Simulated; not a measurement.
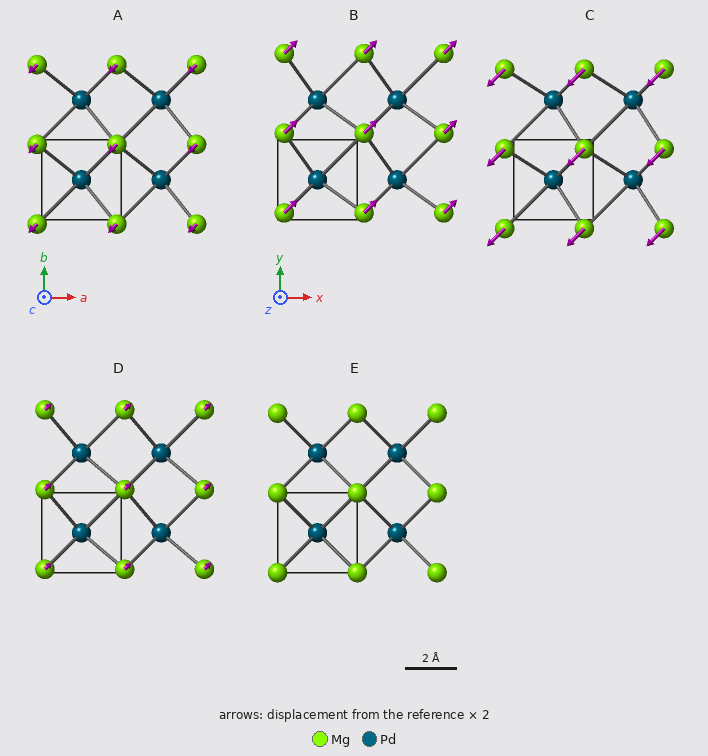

Energy scan for solid MgPd (Pm-3m), in which the whole Mg sublattice is shifted rigidly, along Cartesian [1 1 0], all else fixed. The picture is a ball-and-stick view of the cell of the calculation, repeated 2 × 2 × 3 with one cell outlined, seen along the c axis. Purple arrows: displacements from the reference.

These are results of DFT PBEsol, scalar-relativistic, plane waves, PAW, not measurements. (plane-wave cutoff 420 eV; k-point mesh 16 × 16 × 16; occupations gaussian; smearing width 0.15 eV; no spin polarisation). Energies (free energies at the smearing named) are counted from the cell as listed in its source, which wasn't relaxed.

Order these geometries by energy, lowest first.

Answer. Lowest first: E (the displacement 0.00 Å, 0 meV/cell), D (the displacement 0.1875 Å, 76 meV/cell), A (the displacement −0.25 Å, 137 meV/cell), B (the displacement 0.375 Å, 323 meV/cell), C (the displacement −0.50 Å, 612 meV/cell). Over the whole scan: the lowest computed point lies at the displacement 0.00 Å (0 meV/cell). The end points stand at 612 meV/cell (−0.50 Å) and 612 meV/cell (0.50 Å). A fit over the points gives a curvature at zero of about 4.2 eV/Å² per cell. The well is symmetric. At the highest point the shortest interatomic distance is 2.35 Å, against 2.74 Å in the reference. The distortion takes the space group from Pm-3m to Amm2.

Timing: 9 of the runs behind this (PBEsol single point; inputs of 2 atoms) took 6.7 to 43 s of wall time each (median 32 s), on one thread of Arm Neoverse V1. Launch command: `dft run input.yaml --threads 1 --pin off --max-ram 2560MiB --backend cpu --events-out ev --progress --plain --runs-dir out`. The hosts were shared, and the program was a development build.
